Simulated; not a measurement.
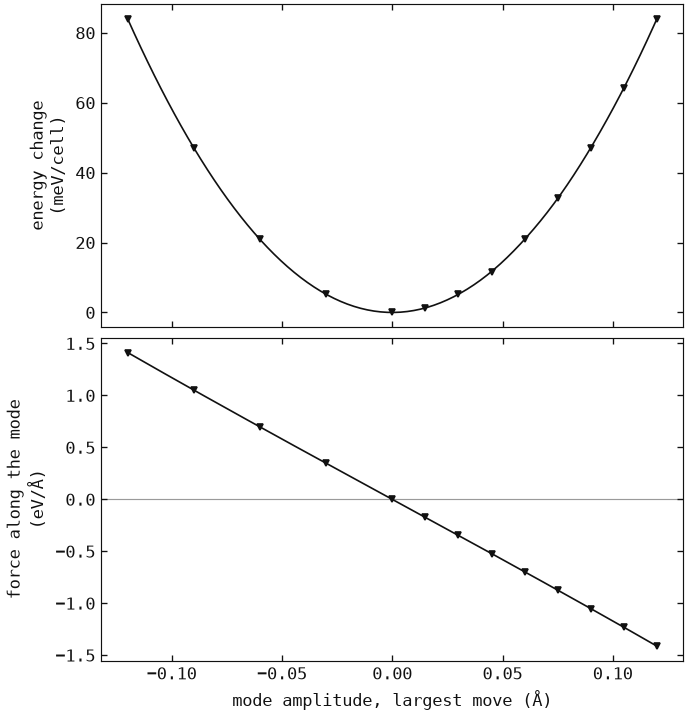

Energy change and force along the mode against mode amplitude for SnO, space group P4/nmm (No. 129).

The points at mode amplitude −0.09, −0.03, 0.06 and 0.12 follow from computed ones by symmetry.

The energy rises on both sides of the starting structure, which is therefore a minimum along this path. The energy change is 84.0 meV/cell at mode amplitude −0.120 Å and 84.0 meV/cell at 0.120 Å; the lowest computed point is at mode amplitude 0.000 Å (0.0 meV/cell). The force along the mode falls from 1.41 eV/Å at mode amplitude −0.120 Å to −1.41 eV/Å at 0.120 Å, and changes sign near 0.000 Å. The harmonic force constant k (E = k x²/2 near the start) is 11.6 eV/Å². The phonon wavenumber is 115 cm⁻¹.

Calculation: a normal mode of the cell frozen into a crystal at growing amplitude, by plane-wave density functional theory with PAW datasets, free energies less that of the undisturbed cell; scalar-relativistic. Level: PBE with D3(BJ), no spin polarisation.

| setting | value |
| --- | --- |
| wave cutoff | 420 eV |
| k mesh | 12×12×10 |
| occupations | Gaussian |
| smearing width | 0.15 eV |
| k shift | (0, 0, 0) (mesh steps) |
| start | as given |

Starting cell:
```xyz
4
Lattice="3.8020 0.0000 0.0000 0.0000 3.8020 0.0000 0.0000 0.0000 4.8360" Properties=species:S:1:pos:R:3 pbc="T T T"
Sn    0.0000    1.9010    1.1534
Sn    1.9010    0.0000    3.6826
O     0.0000    0.0000    0.0000
O     1.9010    1.9010    0.0000
```

Displacement pattern for amplitude 1 (x, y, z for each atom, in the order of the cell):
```csv
atom,x,y,z
Sn1,0.00,1.00,0.00
Sn2,0.00,-1.00,0.00
O3,0.00,0.18,0.00
O4,0.00,-0.18,0.00
```

Keep in mind: reference crystal is not relaxed.

Timing: 9 of the runs behind this (PBE+D3(BJ) single point; inputs of 4 atoms) took 3.3 to 12 s of wall time each (median 9.1 s), on 2 threads of AMD EPYC 9R45 (Zen 5) or Intel Xeon 6975P-C (Granite Rapids). Launch command: `dft run input.yaml --threads 2 --pin off --max-ram 5120MiB --backend cpu --events-out ev --progress --plain --runs-dir out`. The hosts were shared, and the program was a development build.
